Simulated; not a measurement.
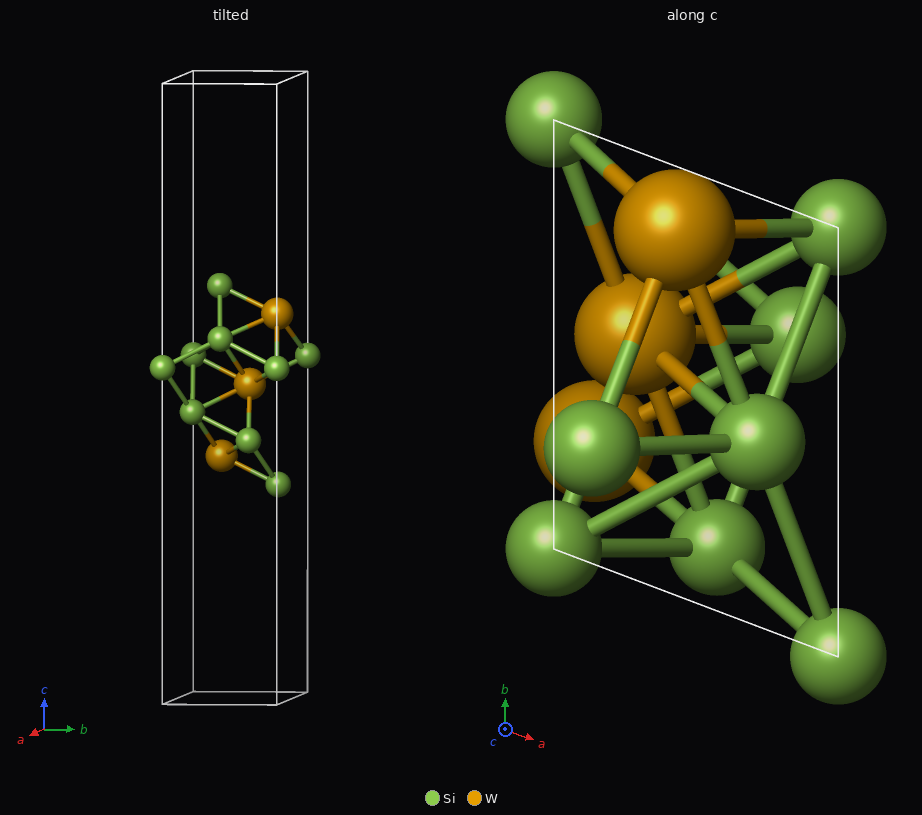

Shown here is a ball-and-stick view of the crystal, taken slightly off an axis and along the c axis. The parallelepiped is the simulation cell.

The formula is Si₂W. The cell comprises 3 formula units: 6 Si, 3 W.

Starting structure: a structure based on an entry of the Crystallography Open Database, from which, or from its relaxed cell, a slab was cut. The atoms were relaxed in a fixed cell with DFT PBEsol, scalar-relativistic, plane waves, PAW, but for four held in place.

Some atoms or directions were held in place while the rest relaxed, and force components of up to 0.9 eV/Å remain.

Timing: a run of the PBEsol relaxation behind this took 1.9 min of wall time on 2 threads of Intel Xeon Platinum 8259CL (Skylake/Cascade Lake). Shared host; development build.
